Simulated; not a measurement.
Input structure:

```xyz
2
Lattice="4.2860 0.0000 0.0000 0.0000 4.2860 0.0000 0.0000 0.0000 4.2860" Properties=species:S:1:pos:R:3 pbc="T T T"
Cs    0.0000    0.0000    0.0000
Br    2.1430    2.1430    2.1430
```

> Work out the structure from the coordinates.

The formula is CsBr. Space group: Pm-3m (No. 221). Lattice: primitive cubic. Among the common structure types it is caesium chloride (CsCl, B2) type. The cell comprises 1 formula unit: 1 Cs, 1 Br. The Cs atoms are each bonded to eight Br in a cubic arrangement at 3.71 Å. Each Br atom is coordinated by eight Cs in a cubic arrangement at 3.71 Å. The bonds build a three-dimensional framework.

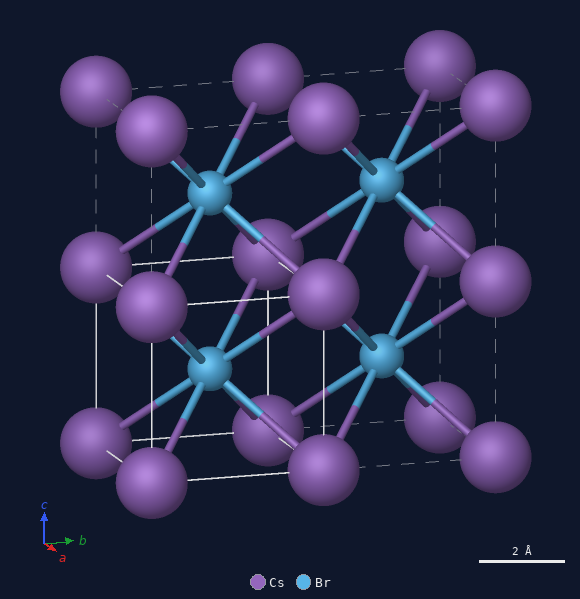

We look at a ball-and-stick model of the crystal slightly off an axis. A 1×2×2 array of cells is drawn; the conventional unit cell has the solid edges. Colours: caesium purple, bromine blue.

The structure comes from a structure as deposited in the Crystallography Open Database. Earlier steps of the study may have refined or changed the cell and positions. A calculation with the program used it as input.

The run behind this (2 atoms in its input) took 17 s (wall time) on one thread of Arm Neoverse V2, with a peak memory of 0.28 GiB. Command: `dft run input.yaml --threads 1 --pin off --max-ram 2048MiB --backend cpu --events-out ev --progress --plain --runs-dir out`. The host was shared with other jobs. The program was a development build.
